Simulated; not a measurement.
A series of calculations on Si2W

**1. Relaxation**

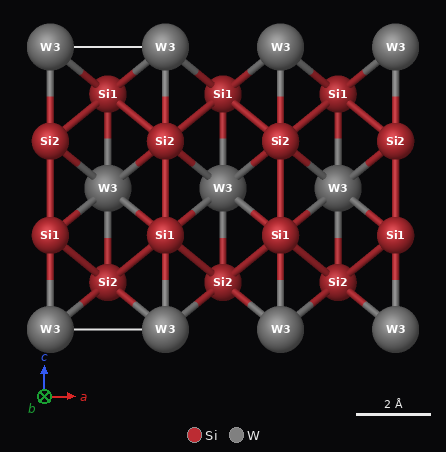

This is the input geometry for a relaxation of a crystal of Si$_{2}$W (set up in I4/mmm). The picture is a ball-and-stick view of the conventional cell (2 times the calculation's cell), repeated 3 × 1 × 1 with one cell outlined, seen along the b axis. Lengths and directions refer to the drawn axes.

Case: relaxed at 35 GPa.

Level of theory: DFT PBEsol, scalar-relativistic, plane waves, PAW.

Input
```yaml
crystal:
  lattice:
    - [-1.5629915398, 1.5629915398, 3.8359839218]
    - [1.5629915398, -1.5629915398, 3.8359839218]
    - [1.5629915398, 1.5629915398, -3.8359839218]
  atoms:
    - { symbol: Si, position: [0.3334089076, 0.3334089076, 0.0] }
    - { symbol: Si, position: [0.6665910924, 0.6665910924, 0.0] }
    - { symbol: W, position: [0.0, 0.0, 0.0] }
basis:
  ecutwfc: 420
kpoints:
  mp_grid: { grid: [18, 18, 18] }
hamiltonian:
  xc: pbesol
scf:
  occupations: { method: fermi_dirac, width: 0.15 }
output:
  forces: true
  stress: true
  eigenvalues: true
  write_density: true
  write_potential: true
  elf: true
  volumetric_format: npy
relax:
  adjacent_minimum: "off"
  f_tol: 0.001
  max_steps: 60
  cell: { stress_tol: 0.02, p_target: 35.0 }
```

Launched with:
```bash
dft run input.yaml --threads 1 --pin off --max-ram 3072MiB --backend cpu --events-out ev --progress --plain --runs-dir out
```

Question: What does the optimiser find from here?

Answer: The energy rises by 0.300 eV per cell of the calculation in 5 accepted moves (6 points after the start). With the target pressure of 35 GPa, the enthalpy E + pV changes by −0.102 eV per cell of the calculation. The largest force component goes from 0.00059 to under 0.0001 eV/Å. Pressure: 17.99 GPa at the start and 34.98 GPa at the end. The SCF was repeated once at an unchanged geometry on a basis and grid sized afresh for the cell, which shifted the energy by 0.5 meV per cell of the calculation at most. The largest moves relative to the cell, 0.005 Å, are those of Si1 and Si2. Si2 goes along +c. W stays in place. The drawn cell changes as follows: a = b 3.126 → 3.070 Å (−1.8 %), c 7.672 → 7.565 Å (−1.4 %); the volume changes by −4.9 %. Near-neighbour distances that change, for instance: W3–W3 3.126 → 3.070 Å, Si1–Si2 2.554 → 2.506 Å, Si1–W3 2.558 → 2.517 Å, Si1–Si2 (another image) 2.556 → 2.531 Å. The space group stays I4/mmm (No. 139).

History of the run:

```json
{"step": "0", "E − E(0), meV/atom": "0.00", "largest force component, eV/Å": "0.0006", "pressure, GPa": "17.99", "volume, Å³/atom": "12.495", "note": ""}
{"step": "1", "E − E(0), meV/atom": "175.28", "largest force component, eV/Å": "0.2356", "pressure, GPa": "44.99", "volume, Å³/atom": "11.583", "note": ""}
{"step": "2", "E − E(0), meV/atom": "94.81", "largest force component, eV/Å": "0.0499", "pressure, GPa": "34.33", "volume, Å³/atom": "11.905", "note": ""}
{"step": "3", "E − E(0), meV/atom": "98.45", "largest force component, eV/Å": "0.0093", "pressure, GPa": "34.83", "volume, Å³/atom": "11.888", "note": ""}
{"step": "4", "E − E(0), meV/atom": "99.85", "largest force component, eV/Å": "0.0001", "pressure, GPa": "35.00", "volume, Å³/atom": "11.882", "note": ""}
{"step": "5", "E − E(0), meV/atom": "99.84", "largest force component, eV/Å": "0.0000", "pressure, GPa": "35.00", "volume, Å³/atom": "11.882", "note": ""}
{"step": "6", "E − E(0), meV/atom": "100.01", "largest force component, eV/Å": "0.0000", "pressure, GPa": "34.98", "volume, Å³/atom": "11.882", "note": "same geometry, new basis"}
```

After the run, drawn alike:

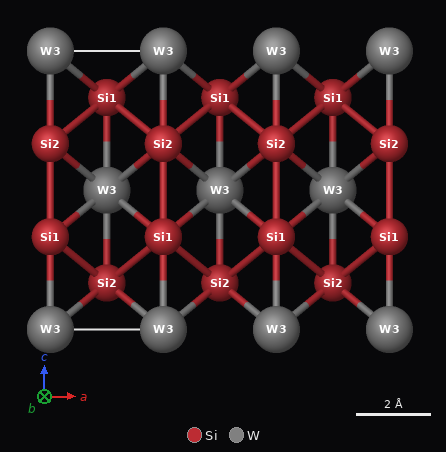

**2. Relaxation**

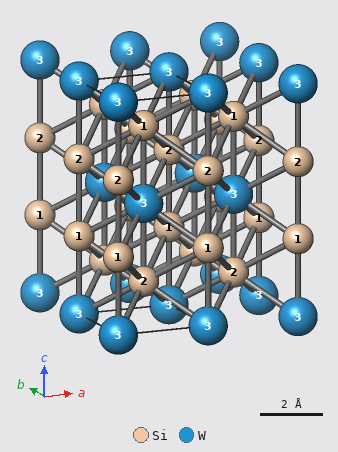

Starting structure of a crystal of Si2W (set up in I4/mmm). Style: ball-and-stick. Shown: the conventional cell (2 times the calculation's cell), repeated 2 × 2 × 1 with one cell outlined, slightly off an axis. Lengths and directions refer to the drawn axes.

Case: relaxed at 7 GPa.

All numbers below come from an electronic-structure code, DFT PBEsol, scalar-relativistic, plane waves, PAW.

Input
```yaml
crystal:
  lattice:
    - [-1.6010955949, 1.6010955949, 3.9105756739]
    - [1.6010955949, -1.6010955949, 3.9105756739]
    - [1.6010955949, 1.6010955949, -3.9105756739]
  atoms:
    - { symbol: Si, position: [0.3344085199, 0.3344085199, 0.0] }
    - { symbol: Si, position: [0.6655914801, 0.6655914801, 0.0] }
    - { symbol: W, position: [0.0, 0.0, 0.0] }
basis:
  ecutwfc: 420
kpoints:
  mp_grid: { grid: [18, 18, 18] }
hamiltonian:
  xc: pbesol
scf:
  occupations: { method: fermi_dirac, width: 0.15 }
output:
  forces: true
  stress: true
  eigenvalues: true
relax:
  adjacent_minimum: "off"
  f_tol: 0.001
  max_steps: 60
  cell: { stress_tol: 0.02, p_target: 7.0 }
```

Command:
```bash
dft run input.yaml --threads 1 --pin off --max-ram 3072MiB --backend cpu --events-out ev --progress --plain --runs-dir out
```

Q: Predict the outcome.

A: The atoms keep their places relative to the cell (all moves are under 0.005 Å). The drawn cell changes as follows: a = b 3.202 → 3.170 Å (−1.0 %), c 7.821 → 7.757 Å (−0.8 %); the volume changes by −2.8 %. Some distances before and after: W3–W3 3.202 → 3.170 Å, Si1–Si2 2.621 → 2.593 Å, Si1–W3 2.615 → 2.591 Å, Si1–Si2 (another image) 2.590 → 2.576 Å. The space group stays I4/mmm (No. 139). The energy rises by 24.0 meV per cell of the calculation in 4 accepted moves (5 points after the start). With the target pressure of 7 GPa, the enthalpy E + pV changes by −25.3 meV per cell of the calculation. The largest force component goes from 0.0004 to 0.00089 eV/Å. Pressure: 0.00 GPa at the start and 7.00 GPa at the end. At 1 point the geometry stayed and the basis and grid were re-selected for the new cell (energy shift of 0.3 meV per cell of the calculation at most each time).

After the run, drawn alike:

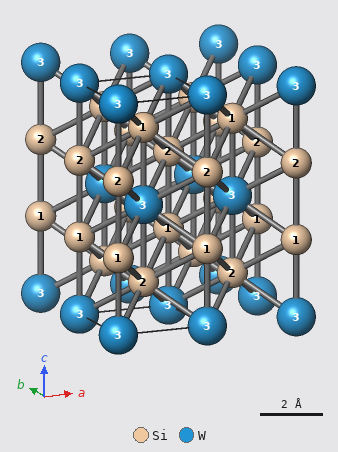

**3. A change**

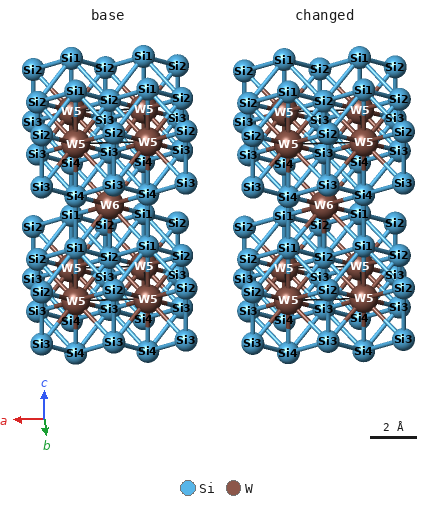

Left: solid Si$_{2}$W (set up in I4/mmm). Right: the same structure after one change, at the same scale. The picture is a ball-and-stick view of the cell of the calculation, seen from a free direction.

Theory: DFT PBEsol, scalar-relativistic, plane waves, PAW. (plane-wave cutoff 420 eV; k-point mesh 12 × 12 × 6; occupations gaussian; smearing width 0.1 eV; no spin polarisation)

> Which change leads from the left to the right?

Uniaxial strain along a, +4.5 %, is applied. The b and c axes and the atoms are relaxed.

> How do the computed properties respond?

The energy rises by 30.2 meV per atom. Pressure: 0.0 GPa before, −5.3 GPa after. The principal stresses (compression positive) are −15.8 GPa along a and none across it. Cell: a 3.202 → 3.347 Å (+4.5 %), b 3.202 → 3.167 Å (−1.1 %), c 7.816 → 7.772 Å (−0.6 %). Volume +2.8 %. No atom moves by more than 0.005 Å relative to the cell. Near-neighbour distances before and after: Si–Si 2.622 → 2.655 Å, Si–W 2.609 → 2.603 to 2.637 Å, Si–Si 2.587 → 2.566 Å. The space group (tolerance 0.01 Å) goes from I4/mmm (No. 139) to Immm (No. 71).

**4. Series**

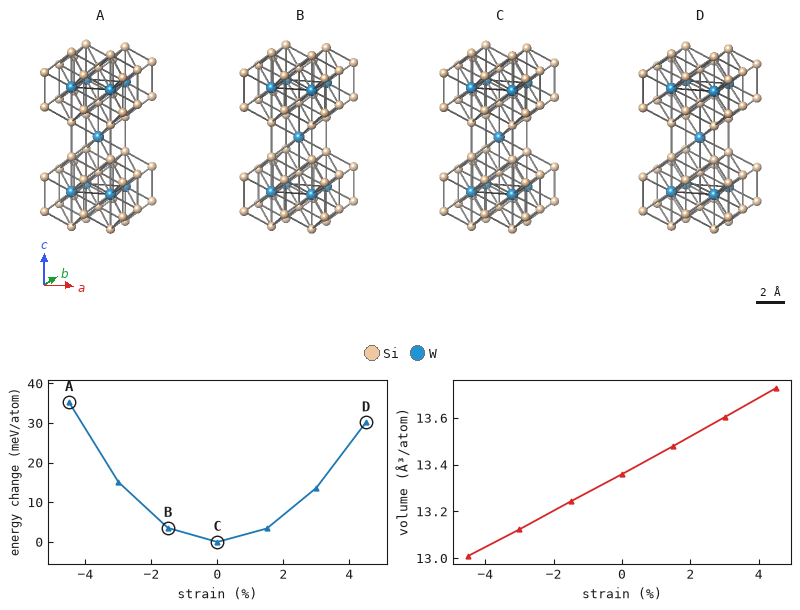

Members of a series of calculations on solid Si$_{2}$W (set up in I4/mmm), marked on the first curve. A ball-and-stick model of the cell of the calculation, seen slightly off an axis.

All numbers below come from DFT PBEsol, scalar-relativistic, plane waves, PAW. Settings: plane-wave cutoff 420 eV; k-point mesh 12 × 12 × 6; occupations gaussian; smearing width 0.1 eV; no spin polarisation.

Describe the series.

Answer. Uniaxial strain along a; b, c and atoms relaxed. A (strain −4.5 %): energy change 35.3 meV/atom, volume 13.01 Å³ per atom. B (strain −1.5 %): energy change 3.5 meV/atom, volume 13.24 Å³ per atom. C (strain 0.0 %): energy change 0.0 meV/atom, volume 13.36 Å³ per atom. D (strain 4.5 %): energy change 30.2 meV/atom, volume 13.73 Å³ per atom. The rest compares A with D. The drawn cell changes as follows: a 3.058 → 3.347 Å (+9.4 %), b 3.244 → 3.167 Å (−2.4 %), c 7.869 → 7.772 Å (−1.2 %); the volume changes by +5.5 %. Some distances before and after: Si–Si 2.593 → 2.655 Å, Si–W 2.583 → 2.637 Å, Si–Si 2.610 → 2.566 Å.

Wall-clock times, where recorded: PBEsol single point (6 atoms), 5.8 s; PBEsol cell relaxation (8 runs, 3 to 6 atoms), 41 to 64 s each. They ran on one thread of Intel Xeon 6975P-C (Granite Rapids). The times give a sense of scale, and aren't a controlled comparison. The hosts were shared with other jobs. The program was a development build.
